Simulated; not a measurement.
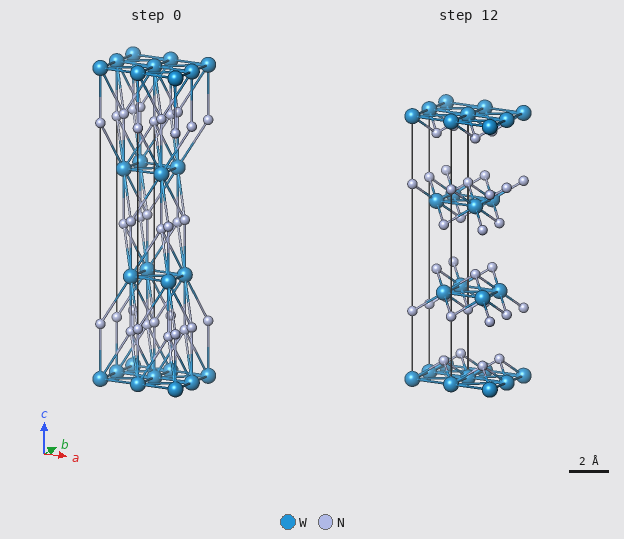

The structure of solid WN₂ (set up in R-3m) (coarse preliminary run) before (left) and after (right) a relaxation, at one scale.

A ball-and-stick model of the conventional cell (3 times the calculation's cell), repeated 2 × 2 × 1 with one cell outlined, seen slightly off an axis. Lengths and directions refer to the drawn axes.

Computed with DFT PBEsol+D3(BJ), scalar-relativistic, plane waves, PAW.

Input file:
```yaml
crystal:
  lattice:
    - [1.4449992602, 0.8342707119, 5.46667]
    - [-1.4449992602, 0.8342707119, 5.46667]
    - [0.0, -1.6685414237, 5.46667]
  atoms:
    - { symbol: W, position: [0.0, 0.0, 0.0] }
    - { symbol: "N", position: [0.177, 0.177, 0.177] }
    - { symbol: "N", position: [0.823, 0.823, 0.823] }
basis:
  ecutwfc: 420
kpoints:
  mp_grid: { grid: [12, 12, 12] }
hamiltonian:
  xc: pbesol
  dispersion: d3bj
scf:
  occupations: { method: gaussian, width: 0.1 }
output:
  forces: true
  stress: true
  eigenvalues: true
relax:
  adjacent_minimum: "off"
  f_tol: 0.05
  max_steps: 80
  cell: { stress_tol: 0.5 }
```

Run as
```bash
dft run input.yaml --threads 1 --pin off --max-ram 2560MiB --backend cpu --events-out ev --progress --plain --runs-dir out
```

What changed between the two?

Over 11 accepted moves (12 points after the start) the energy falls by 8.058 eV per cell of the calculation. Largest force component: 0.39 eV/Å at the start, 0.019 eV/Å at the end. The pressure goes from −28.13 to −0.02 GPa. The SCF was repeated once at an unchanged geometry on a basis and grid sized afresh for the cell, which shifted the energy by 0.2 meV per cell of the calculation at most. The largest moves relative to the cell, 1.13 Å, are those of N2 and N3. N3 goes along −c. W stays in place. Cell: a = b 2.890 → 2.981 Å (+3.1 %), c 16.400 → 13.857 Å (−15.5 %). Volume −10.1 %. Near-neighbour distances that change, for instance: N2–N3 1.703 → 3.069 Å, W1–N2 3.059 → 2.010 Å, W1–N2 (another image) 2.903 → 3.580 Å, W1–W1 2.890 → 2.981 Å. The space group stays R-3m (No. 166). Cost: 100 s on 1 thread of Arm Neoverse V1, on a shared host, peak memory 0.4 GiB.
